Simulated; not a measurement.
**Single-point calculation, with input and output: YbSi₁₅C₁₆ (charge −1) (part 4 of 4)**

YbSi₁₅C₁₆ (defect cell, 32 atoms in the cell, total charge −1); DFT PBE+U, scalar-relativistic, plane waves, PAW, Ueff = 6 eV on Yb f, spin-polarised; cutoff 420 eV, 1×1×1 k-mesh, Gaussian smearing of 0.02 eV, collinear spins. The structure derives from a Materials Project entry. It belongs to a series of runs on one base structure; here: search for the state of the open shells.

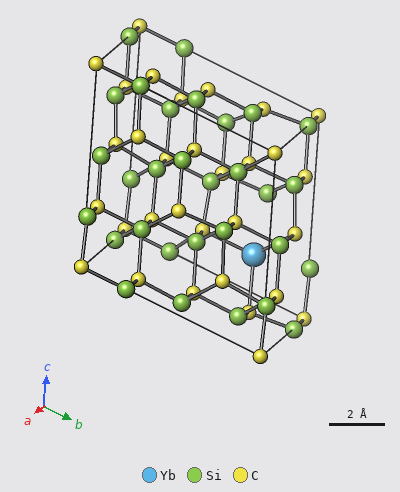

The structure (ball-and-stick view of the cell of the calculation, seen slightly off an axis). An atom can appear more than once, as a periodic image.

File populations.tsv:
```
# site	symbol	l	j	q_up	q_dn
# orbitals = lowdin
# n_electrons = 149.000000
# spilling = 0.009217
# projection_atom_Yb: [Kr 4d10] 4f14 5s2 5p6 5d0 6s2
# projection_atom_Si: [Ne] 3s2 3p2
# projection_atom_C: [He] 2s2 2p2
0	Yb	0_5S	-	0.980369	0.980750
0	Yb	0_6S	-	0.238216	0.233189
0	Yb	1_5P	-	2.966298	2.965789
0	Yb	2_5D	-	1.172732	1.157102
0	Yb	3_4F	-	6.988668	6.025012
1	Si	0_3S	-	0.447185	0.447189
1	Si	1_3P	-	1.020914	1.021090
2	Si	0_3S	-	0.449816	0.449767
2	Si	1_3P	-	1.015042	1.015001
3	Si	0_3S	-	0.449929	0.449832
3	Si	1_3P	-	1.018290	1.017834
4	Si	0_3S	-	0.449904	0.449929
4	Si	1_3P	-	1.018604	1.018575
5	Si	0_3S	-	0.461829	0.461770
5	Si	1_3P	-	1.018514	1.018722
6	Si	0_3S	-	0.449480	0.449427
6	Si	1_3P	-	1.015071	1.015086
7	Si	0_3S	-	0.447188	0.446924
7	Si	1_3P	-	1.021203	1.020668
8	Si	0_3S	-	0.462065	0.462021
8	Si	1_3P	-	1.018703	1.018709
9	Si	0_3S	-	0.449687	0.449678
9	Si	1_3P	-	1.018582	1.018354
10	Si	0_3S	-	0.461866	0.461808
10	Si	1_3P	-	1.018541	1.018745
11	Si	0_3S	-	0.449879	0.449790
11	Si	1_3P	-	1.018271	1.017833
12	Si	0_3S	-	0.447191	0.447192
12	Si	1_3P	-	1.020935	1.021109
13	Si	0_3S	-	0.449503	0.449448
13	Si	1_3P	-	1.015078	1.015089
14	Si	0_3S	-	0.449926	0.449955
14	Si	1_3P	-	1.018607	1.018592
15	Si	0_3S	-	0.449713	0.449704
15	Si	1_3P	-	1.018604	1.018366
16	C	0_2S	-	0.565057	0.565348
16	C	1_2P	-	1.917032	1.916672
17	C	0_2S	-	0.576654	0.576754
17	C	1_2P	-	1.924088	1.923742
18	C	0_2S	-	0.580473	0.580457
18	C	1_2P	-	1.924121	1.923945
19	C	0_2S	-	0.576596	0.576661
19	C	1_2P	-	1.924252	1.923866
20	C	0_2S	-	0.580426	0.580611
20	C	1_2P	-	1.924106	1.923775
21	C	0_2S	-	0.576541	0.576294
21	C	1_2P	-	1.924513	1.923281
22	C	0_2S	-	0.577463	0.577497
22	C	1_2P	-	1.918718	1.918617
23	C	0_2S	-	0.568290	0.568363
23	C	1_2P	-	1.896640	1.894898
24	C	0_2S	-	0.577340	0.577105
24	C	1_2P	-	1.918953	1.918319
25	C	0_2S	-	0.564906	0.564940
25	C	1_2P	-	1.915008	1.914376
26	C	0_2S	-	0.576555	0.576305
26	C	1_2P	-	1.924465	1.923222
27	C	0_2S	-	0.576570	0.576635
27	C	1_2P	-	1.924291	1.923925
28	C	0_2S	-	0.576670	0.576769
28	C	1_2P	-	1.924104	1.923733
29	C	0_2S	-	0.577469	0.577505
29	C	1_2P	-	1.918713	1.918615
30	C	0_2S	-	0.580428	0.580610
30	C	1_2P	-	1.924084	1.923759
31	C	0_2S	-	0.564919	0.564963
31	C	1_2P	-	1.914945	1.914331
```

Key numbers:

| quantity | value |
| --- | --- |
| outcome | converged |
| electrons treated | 149 |
| free energy | −27334.5874 eV |
| Fermi energy | 10.913 eV |
| gap on the k-point mesh | 1.05 eV |
| net moment of the cell | 1.00 μB |
| integrated absolute moment | 1.05 μB |
| largest force (length of the vector) | 1.135 eV/Å |
| hardware | 8 threads of Arm Neoverse V2, 24 GiB of memory available, shared host |
| wall time | 40 s (CPU time 4.6 min) |
| peak memory | 0.63 GiB |

Remarks:

The k-point mesh is coarse (a preliminary or cheap run), so energies and forces are approximate. The electronic state found may not be the lowest one. Warnings of the run: the state was not tested for a lower one. The cell is charged and computed with a neutralising background, so its energy and pressure depend on the cell and aren't those of a real crystal. So coarse a mesh can miss the band edges, so the true gap of this method can be much smaller, or zero. DFT+U on an f shell has many self-consistent states, and spin–orbit coupling is left out here.
